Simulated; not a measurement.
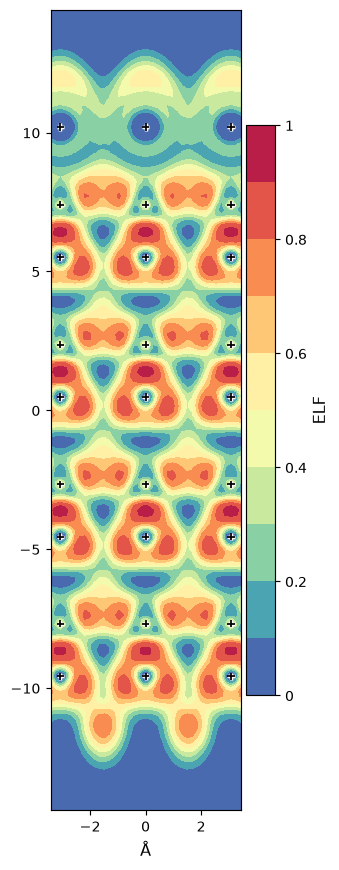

The ELF on a plane through atoms (crosses mark nuclei in the plane).

These are results of an electronic-structure code, DFT PBE+D3(BJ), scalar-relativistic, plane waves, PAW, not measurements.

Candidates:
A. Sb, a = 4.21 Å, b = 4.21 Å, c = 4.21 Å, α = 60.00°, β = 60.00°, γ = 60.00°. Space group Pm-3m; computed pressure about 7 GPa in this cell.
B. InSi$_{8}$C$_{8}$ (slab), a = 3.07 Å, b = 3.07 Å, c = 37.22 Å, α = 90.00°, β = 90.00°, γ = 120.00°. Relaxed with some atoms held in place (force components of up to 0.4 eV/Å remain on those); spin-polarised.

Q: Which candidate gave the map?

A: Candidate B: InSi$_{8}$C$_{8}$ on the (100) plane of the calculation cell, a cut from vacuum to vacuum, which holds C, Si and In. Si–C (1.88 Å): the ELF peaks at about 0.90 between the atoms, as expected for localised, covalent bonding.

Wall times: PBE+D3(BJ) cell relaxation (2 atoms), 15 s; PBE+D3(BJ) relaxation (17 atoms), 4.8 min. They ran on 2 threads of Intel Xeon at 2.7 GHz. The times give a sense of scale, and aren't a controlled comparison. The hosts were shared, so the times are rough. The program was a development build.
